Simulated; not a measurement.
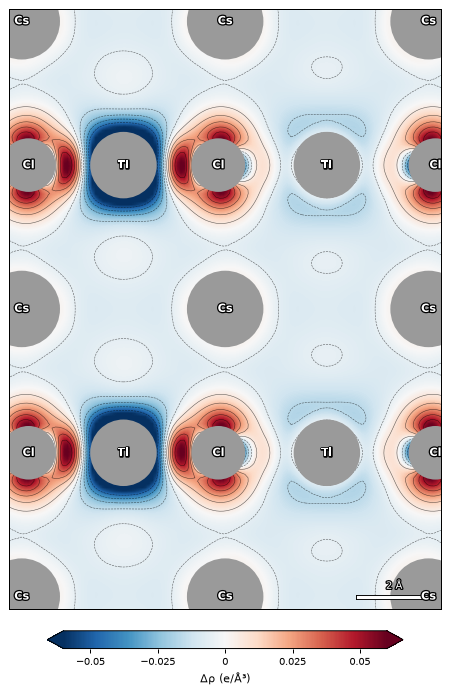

Figure 1: CsTlCl$_{3}$. Deformation density (self-consistent density less superposed neutral spherical atoms): a map on the (110) plane of the conventional cell, with grey discs over the atomic cores. Cores are masked to 1.0 Å (Cs), 0.9 Å (Tl) and 0.7 Å (Cl).

Space group Fm-3m. The cell comes from a database of computed structures, not from a measurement.

Theory: DFT PBE, scalar-relativistic, plane waves, PAW.

In a PAW calculation such maps are meaningful between the atoms, not at the nuclei.

Q: What does the deformation density say about the bonding?

A: Cl–Tl (2.61 Å): Δρ is +0.03 e/Å³ at the midpoint.
- Over the whole cell, outside the masked cores, the largest gain, 0.06 e/Å³, lies 1.0 Å from a chlorine nucleus and 1.6 Å from a thallium one, and the largest loss lies at the edge of the masked core of Tl.
- In all about 0.19 e an atom is rearranged against the free atoms.
- Bader charges: Cs +0.90, Tl +0.76 to +1.26 and Cl −0.63 e.

Timing: the run behind this (10 atoms in its input) took 48 s on 2 threads of Arm Neoverse N1, with a peak memory of 0.66 GiB. The host was shared, so the time is rough. The program was a development build.
